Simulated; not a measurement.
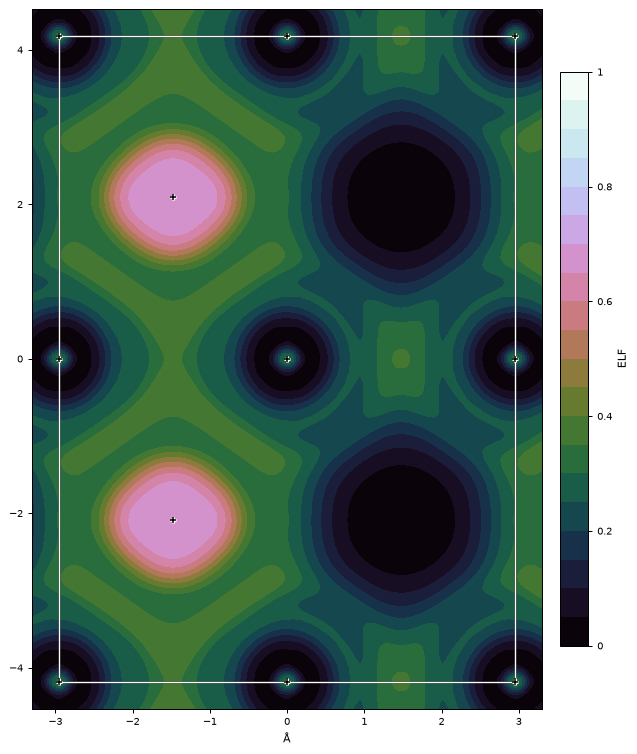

The electron localisation function on a plane through atoms (crosses mark nuclei in the plane).

Level of theory: DFT PBE, scalar-relativistic, plane waves, PAW.

Candidates:
A. Ga2Pt, a = 5.91 Å, b = 5.91 Å, c = 5.91 Å, α = 90.00°, β = 90.00°, γ = 90.00°. Space group Fm-3m; started from the Ga2Pt prototype; computed pressure about 6 GPa in this cell.
B. La3Tl, a = 5.06 Å, b = 5.06 Å, c = 5.06 Å, α = 90.00°, β = 90.00°, γ = 90.00°. Space group Pm-3m; started from the antiAuCu3 prototype.

Question: Which candidate gave the map?

Answer: Candidate A: Ga2Pt on the (101) plane of the conventional cell, which holds Ga and Pt. Ga–Pt (2.56 Å): the ELF is about 0.40 at the midpoint.

Run times: of two timed runs behind this (PBE single point), the shorter needed 3.5 s of wall time and the longer 4.6 s, on 4 threads of Arm Neoverse V1 or Arm Neoverse V2. Shared hosts; development build.
